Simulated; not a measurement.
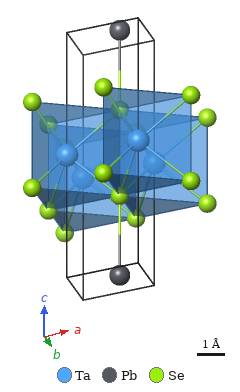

Crystalline TaPbSe₂ (set up in P-6m2), before the relaxation. Style: polyhedral. Shown: the cell of the calculation, from a free direction.

Method: DFT PBE, scalar-relativistic, plane waves, PAW.

The input:
```yaml
crystal:
  lattice:
    - [3.4685514, 0.0, 0.0]
    - [-1.7342757, 3.00385356, 0.0]
    - [0.0, 0.0, 9.41303635]
  atoms:
    - { symbol: Ta, position: [0.0, 0.0, 0.5] }
    - { symbol: Pb, position: [0.66666669, 0.33333334, 0.0] }
    - { symbol: Se, position: [0.66666669, 0.33333334, 0.32474416] }
    - { symbol: Se, position: [0.66666669, 0.33333334, 0.67525584] }
basis:
  ecutwfc: 420
kpoints:
  mp_grid: { grid: [15, 15, 6] }
hamiltonian:
  xc: pbe
scf:
  occupations: { method: gaussian, width: 0.1 }
output:
  forces: true
  stress: true
  eigenvalues: true
  write_density: true
  write_potential: true
  elf: true
  volumetric_format: npy
relax:
  adjacent_minimum: "off"
  f_tol: 0.01
  max_steps: 80
  cell: { stress_tol: 0.05 }
```

Command:
```bash
dft run input.yaml --threads 1 --pin off --max-ram 2048MiB --backend cpu --events-out ev --progress --plain --runs-dir out
```

> Predict the outcome.

Over 3 accepted moves (5 points after the start) the energy falls by 1.7 meV per atom. The largest force component goes from 0.13 to under 0.0001 eV/Å. Pressure: 1.34 GPa at the start and 0.00 GPa at the end. The line search rejected the trial step at point 3 of the run. At 1 point the geometry stayed and the basis and grid were re-selected for the new cell (energy shift of 0.1 meV per atom at most each time). The largest moves relative to the cell, 0.006 Å, are those of Se3 and Se4. Se4 goes along −c. Ta and Pb stay in place. The volume changes by +1.7 %, with a = b 3.469 → 3.483 Å (+0.4 %), c 9.413 → 9.495 Å (+0.9 %). Among the contacts that change: Pb2–Se3 3.057 → 3.089 Å, Ta1–Se3 2.595 → 2.606 Å. The space group stays P-6m2 (No. 187).

After the run, drawn alike:

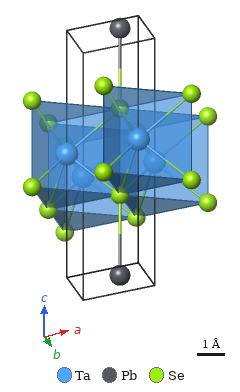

The PBE cell relaxation behind this (4 atoms in its input) took 1.8 min (wall time) on one thread of Intel Xeon 6975P-C (Granite Rapids). The host was shared, so the time is rough. The program was a development build.
